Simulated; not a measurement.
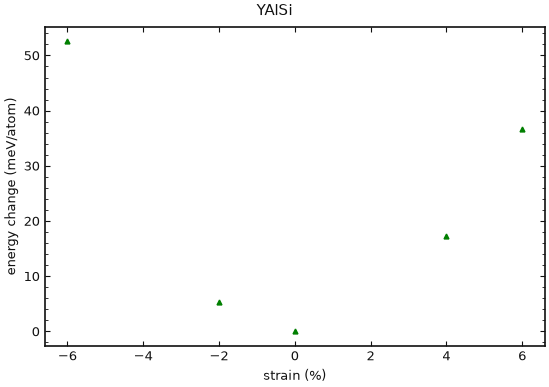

The figure shows the energy change against strain for YAlSi, space group Cmcm (No. 63).

The given structure:
```
CELL_PARAMETERS angstrom
3.97649 0.00000 0.00000
0.00000 10.19800 0.00000
0.00000 0.00000 5.67051
ATOMIC_POSITIONS crystal
Y 0.00000 0.30467 0.25000
Y 0.50000 0.19533 0.75000
Y 0.50000 0.80467 0.25000
Y 0.00000 0.69533 0.75000
Al 0.00000 0.00000 0.00000
Al 0.00000 0.00000 0.50000
Al 0.50000 0.50000 0.00000
Al 0.50000 0.50000 0.50000
Si 0.50000 0.09899 0.25000
Si 0.00000 0.40101 0.75000
Si 0.00000 0.59899 0.25000
Si 0.50000 0.90101 0.75000
```

Method: energy, stress and cell of a relaxed crystal along a series of strains, atoms and what the cell freedom names relaxed within the symmetry; plane waves with PAW datasets, Γ-centred k mesh; energies extrapolated to zero smearing. Level: PBEsol, no spin polarisation.

```csv
setting,value
wave cutoff,420 eV
k mesh,10×4×6
occupations,Gaussian
smearing width,0.1 eV
strain kind,stretch along c with a and b held
cell freedom,"cell held, only c stretched"
```

The points at strain −4 % and 2 % are left out of the plot. What values does the calculation give there?

| strain (%) | energy change (meV/atom) |
| --- | --- |
| −4 | 22.39 |
| 2 | 4.48 |

Keep in mind: given cell holds a small stress on this mesh.

Wall times with 12 atoms in the input: PBEsol single point, 11 s; PBEsol relaxation (6 runs), 35 to 55 s each. They ran on one thread of AMD EPYC 9R45 (Zen 5). Launch command: `dft run input.yaml --threads 1 --pin off --max-ram 2560MiB --backend cpu --events-out ev --progress --plain --runs-dir out`. Each time covers all that its run computed. The hosts were shared, so the times are rough. The program was a development build.
